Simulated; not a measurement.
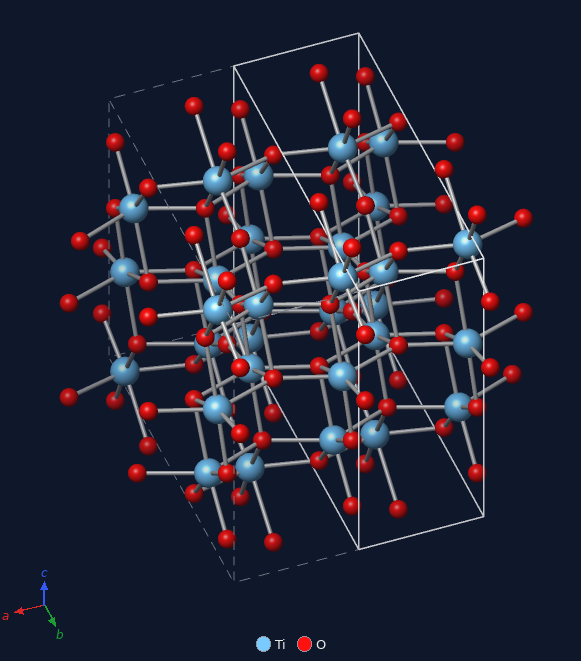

A ball-and-stick rendering, viewed along [111]. The solid frame is a single conventional unit cell within a 2×1×1 block. Some neighbours outside the box are added.

Lattice: a = 3.76 Å, b = 9.82 Å, c = 10.01 Å, α = 90.00°, β = 90.00°, γ = 90.00°.

The composition is Ti3O5.

Q: What kind of lattice is this?

A: Base-centred orthorhombic.

Q: What kind of network do the bonds form?

A: The bonds build a three-dimensional framework.

The model was built from a structure as deposited in the Crystallography Open Database. Relaxation method: DFT r2SCAN, scalar-relativistic, plane waves, PAW.

Run time: the r2SCAN cell relaxation behind this (16 atoms in its input) took 61 min of wall time on one thread of Arm Neoverse V2, with a peak memory of 2.5 GiB. The host was shared with other jobs. The program was a development build.
